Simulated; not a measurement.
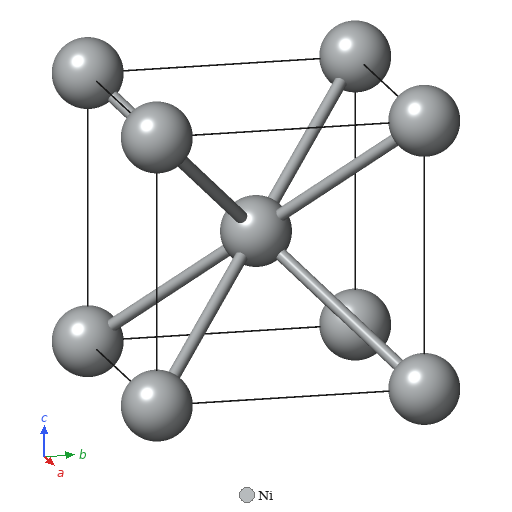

System: Ni, space group Im-3m (No. 229). The picture shows the conventional cell.

Structure:
```
Ni
1.0
    -1.37754    1.37754    1.37754
     1.37754   -1.37754    1.37754
     1.37754    1.37754   -1.37754
Ni
1
Direct
  0.00000 0.00000 0.00000
```

Method: third-order Birch-Murnaghan fit to density functional energies at scaled volumes of the given relaxed cell, shape and atoms relaxed at each volume (as far as symmetry leaves them free); energies count from the fitted minimum; plane waves with PAW datasets, Γ-centred k mesh. Level: PBEsol, collinear spin.

```
       setting     value
   wave cutoff    420 eV
        k mesh  22×22×22
   occupations  Gaussian
smearing width    0.1 eV
```

Predict the energy above the minimum, pressure and largest moment against volume. The volume takes the values 9.201, 9.515, 9.829, 10.142, 10.456, 10.770, 11.083, 11.502 Å³/atom.

A third-order Birch–Murnaghan fit gives V0 = 10.46 Å³/atom, B0 = 222 GPa and B′ = 4.5. The energy above the minimum is 132.2 meV/atom at volume 9.201 Å³/atom and 60.5 meV/atom at 11.502 Å³/atom; the lowest computed point is at volume 10.456 Å³/atom (−0.1 meV/atom), and no other minimum shows. The pressure falls from 37.35 GPa at volume 9.201 Å³/atom to −16.78 GPa at 11.502 Å³/atom, and changes sign near 10.46 Å³/atom. The largest moment rises from 0.11 μB at volume 9.201 Å³/atom to 0.61 μB at 11.502 Å³/atom. The solid is metallic at every point.

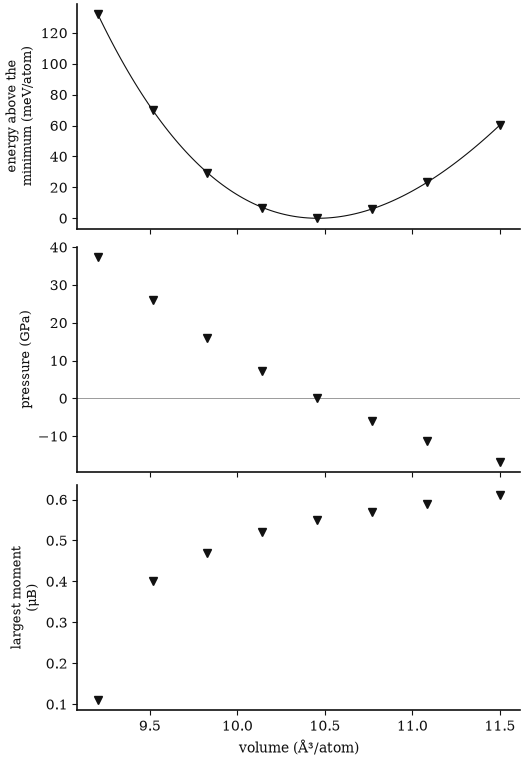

Wall time of the runs, where recorded: PBEsol single point (7 runs), 21 to 93 s each on one thread of Intel Xeon at 2.5 GHz (Skylake/Cascade Lake); PBEsol cell relaxation, 31 s on one thread of Intel Xeon Platinum 8488C (Sapphire Rapids). Launch command: `dft run input.yaml --threads 1 --pin off --max-ram 2560MiB --backend cpu --events-out ev --progress --plain --runs-dir out`. Each time covers all that its run computed. The hosts were shared with other jobs. The program was a development build.
